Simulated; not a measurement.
The calculation's input:

```
crystal:
  lattice:
    - [3.63966418, 0.0, 0.0]
    - [-1.81983209, 3.1520416411, 0.0]
    - [0.0, 0.0, 6.05556247]
  atoms:
    - { symbol: Hf, position: [0.0, 0.0, 0.0] }
    - { symbol: S, position: [0.3333333333, 0.6666666667, 0.23604795] }
    - { symbol: S, position: [0.6666666667, 0.3333333333, 0.76395205] }
hamiltonian:
  xc:
    exchange: pbe
    correlation: pbe
    exx: { coeff: 0.25, omega: 0.15 }
  pseudopotentials: { kind: paw }
kpoints:
  mp_grid: { grid: [4, 4, 3] }
scf:
  occupations: { method: fermi_dirac, width: 0.05 }
output:
  forces: true
  stress: true
  eigenvalues: true
  write_density: true
  write_potential: true
  elf: true
  volumetric_format: npy
```

Run with:

```sh
dft run input.yaml --threads 2 --pin off --max-ram 5632MiB --backend cpu --events-out ev --progress --plain --runs-dir out
```

Below, planes, directions and counts refer to the conventional cell (a = 3.64 Å, b = 3.64 Å, c = 6.06 Å, α = 90.00°, β = 90.00°, γ = 120.00°).

Space group P-3m1; a cell that goes back to a database of computed crystals (as listed there, or changed since), not necessarily the ambient phase.

All numbers below come from an electronic-structure code, Kohn-Sham DFT of a periodic cell, HSE06 form with a typed share of exact exchange, built-in PAW.

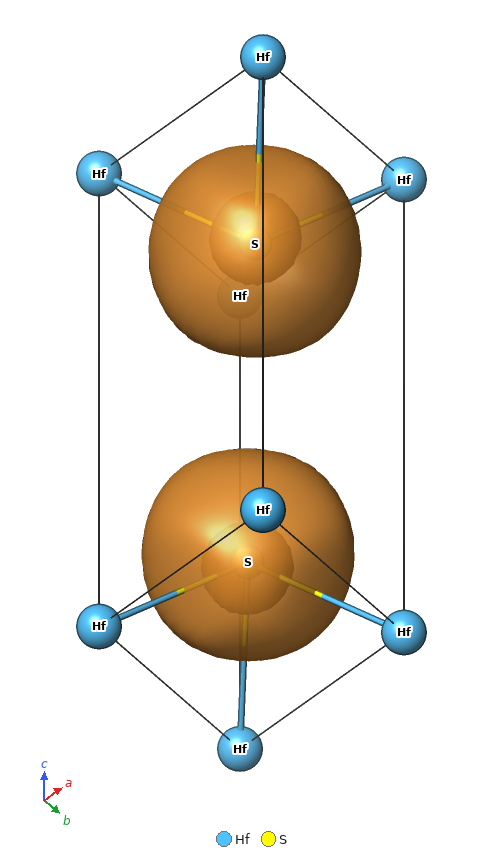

HfS₂. Isosurface of the electron localisation function at 0.7 (orange), seen at an oblique angle. Core shells and regions of very low density are left out. Sticks mark near contacts.

Core electrons are frozen (PAW), and the valence fields are smoothed inside the atomic spheres.

Question: What do the ELF domains correspond to?

Answer: The surface consists of two regions wrapped around S (the valence shell of each), counted in one cell of 3 atoms. Any copies at cell faces, edges or corners count once.

Values along some short contacts:
Hf–S (2.54 Å): the ELF peaks at about 0.85 in the valence shell of S, 0.8 Å from its nucleus, and is about 0.40 at the midpoint.

Time and hardware: the run behind this (3 atoms in its input) took 17 s of wall time on 2 threads of Arm Neoverse V2, with a peak memory of 0.79 GiB. The host was shared, so the time is rough. The program was a development build.
